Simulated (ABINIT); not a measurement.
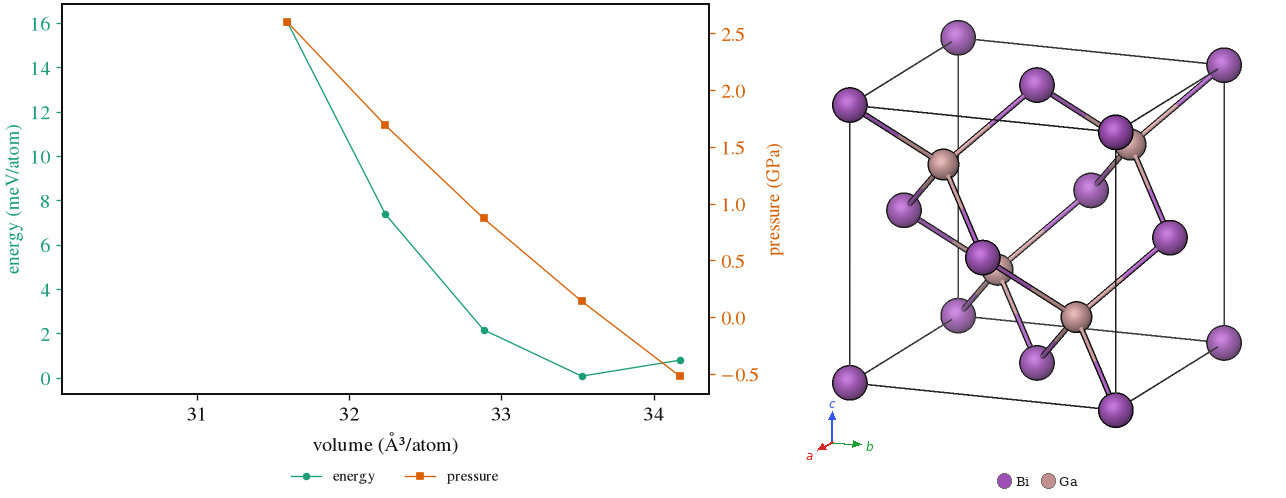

The figure shows the energy and pressure against volume for GaBi, space group F-43m (No. 216). The conventional cell is drawn beside the plot.

Cell as given: a = 4.501 Å, b = 4.501 Å, c = 4.501 Å, α = 60.00°, β = 60.00°, γ = 60.00°; 2 atoms.

Computed with ABINIT 10.8.3: plane-wave DFT, no spin polarisation; energies at scaled volumes of the given cell, shape and fractions fixed, counted from the fit's minimum, third-order Birch-Murnaghan fit. Level: PBE.

```tsv
setting	value
k mesh	7×7×7
occupations	Fermi–Dirac
smearing width	0.05 eV
potentials	JTH PAW PBE v2.0
wave cutoff	598.7 eV
program settings	ecut fine grid 1197.3 eV
```

The points at volume 30.30 Å³/atom and 30.95 Å³/atom are left out of the plot. What values does the calculation give there?

```
volume (Å³/atom)  energy (meV/atom)  pressure (GPa)
           30.30              45.41            4.74
           30.95              28.58            3.61
```

Keep in mind: pressures at fixed basis lie under the slope of the energies; spin-orbit coupling left out, heavy elements.

The PBE equation of state behind this (2 atoms in its input) took 4.8 min (wall time) on one thread of Intel Xeon Platinum 8259CL (Skylake/Cascade Lake). The command was `abinit run.abi > log 2>&1`. The host was shared, so the time is rough.
